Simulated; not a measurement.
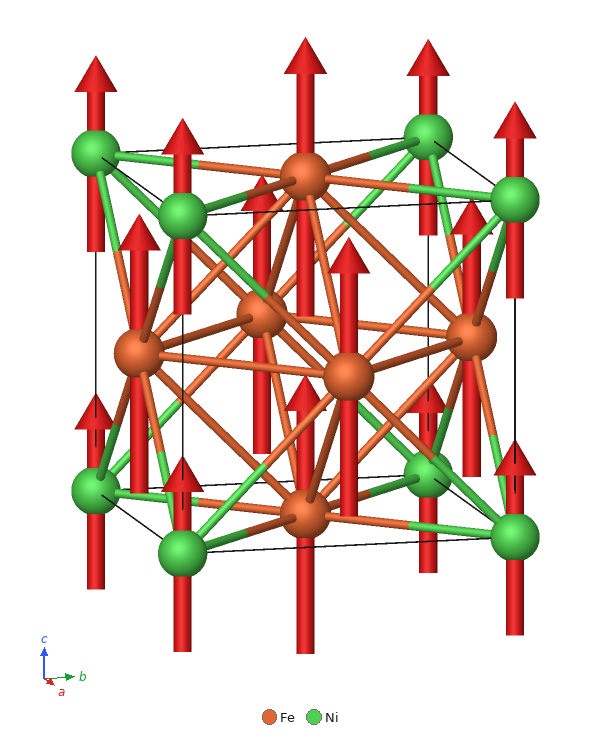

An orthographic ball-and-stick view of the structure, slightly off an axis. Lines trace the edges of the simulation cell. Arrows are the site magnetic moments above 0.25 μB; longer means larger, and red and blue are up and down (without spin-orbit coupling the axis itself is arbitrary).

This is the state reached for Fe₃Ni. Method used: DFT PBE, scalar-relativistic, plane waves, PAW. It ran with plane waves up to 420 eV, the zone sampled with 12×12×12 points, Gaussian smearing of 0.1 eV, collinear spins.

> What order do the moments form, and how large are they?

Ferromagnetic (within this cell). Site moments: 3 Fe +2.6 μB and 1 Ni +0.7 μB. The net spin moment of the whole cell is 8.2 μB.

The initial geometry was a structure listed in the Materials Project. The structure drawn was relaxed with DFT PBE, scalar-relativistic, plane waves, PAW.

Time and hardware: the PBE cell relaxation behind this (4 atoms in its input) took 32 s of wall time on one thread of AMD EPYC 9R45 (Zen 5). The host was shared, and the program was a development build.
